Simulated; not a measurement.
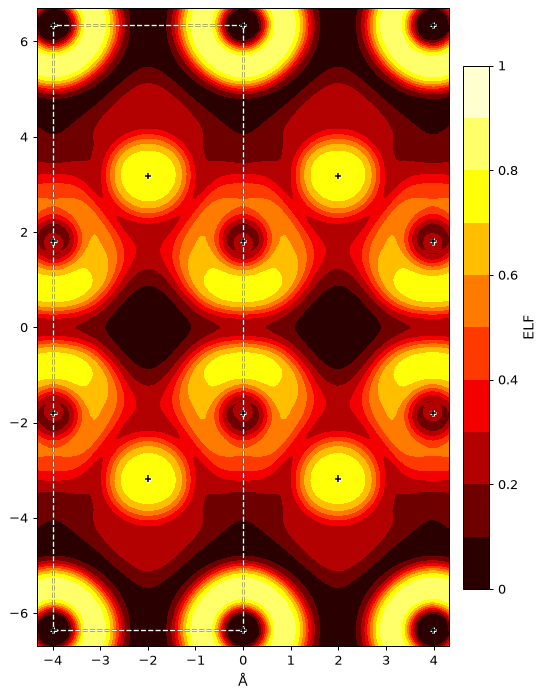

The ELF on a plane through atoms (crosses mark nuclei in the plane).

Level of theory: DFT LDA, scalar-relativistic, plane waves, PAW.

Candidates:
A. As, a = 3.71 Å, b = 10.75 Å, c = 4.23 Å, α = 90.00°, β = 90.00°, γ = 90.00°. Space group Cmce.
B. BaAs$_{2}$Rh$_{2}$, a = 3.98 Å, b = 3.98 Å, c = 12.70 Å, α = 90.00°, β = 90.00°, γ = 90.00°. Space group I4/mmm; a structure from a database of computed crystals, not necessarily the ambient phase; computed without spin polarisation.

**Which system is this?**

Candidate B: BaAs$_{2}$Rh$_{2}$ on the (100) plane of the conventional cell, which holds Ba, As and Rh. As–Rh (2.42 Å): the ELF is about 0.35 at the midpoint.

Cost: of two timed runs behind this (inputs of 4 to 5 atoms), the shorter needed 72 s of wall time and the longer 84 s, on 2 threads of Intel Xeon Platinum 8488C (Sapphire Rapids). The hosts were shared with other jobs. The program was a development build.
